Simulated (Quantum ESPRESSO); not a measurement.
System: Ni3Al, space group Pm-3m, 4 atoms in the cell.

Space group Pm-3m (No. 221). a = 3.523 Å, b = 3.523 Å, c = 3.523 Å, α = 90.00°, β = 90.00°, γ = 90.00°
```csv
atom,site,symmetry,x,y,z
Ni,3c,4/mm.m,0.5000,0.5000,0.0000
Al,1a,m-3m,0.0000,0.0000,0.0000
```

Computed with Quantum ESPRESSO 7.5: LDA, GBRV 1.5 LDA, collinear spin, ferromagnetic start, no spin-orbit coupling, 6×6×6 k mesh, 612 eV cutoff, Fermi-Dirac smearing of 0.05 eV.

What will the band structure look like? The path is Γ–X–M–Γ–R–X|M–R.

A metal: bands cross the Fermi level along this path. Bands cross the Fermi level on every line of the path. At M the nearest levels lie 0.41 eV below and 0.95 eV above the Fermi level.

The run ends ferromagnetic, with 0.57 μB a cell. The k mesh is coarse. The magnetic state is the one that this start led to; another may lie lower. The cell is at −7 GPa in this functional. The cell is a database's computed one.

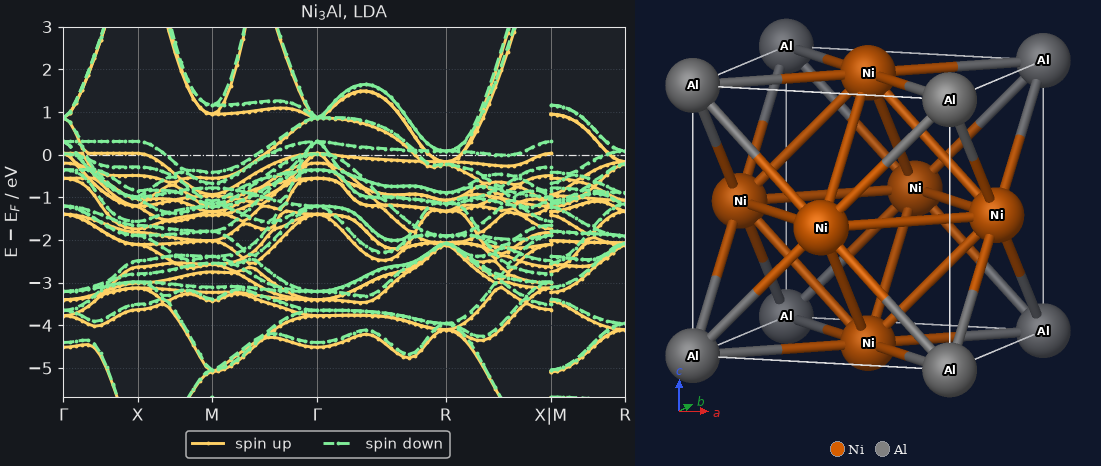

Band structure, beside the structure. Energies are counted from the Fermi level.

The Quantum ESPRESSO run behind this (4 atoms in its input) took 6.2 min of wall time on one thread of AMD EPYC 9R45 (Zen 5). The host was shared with other jobs.
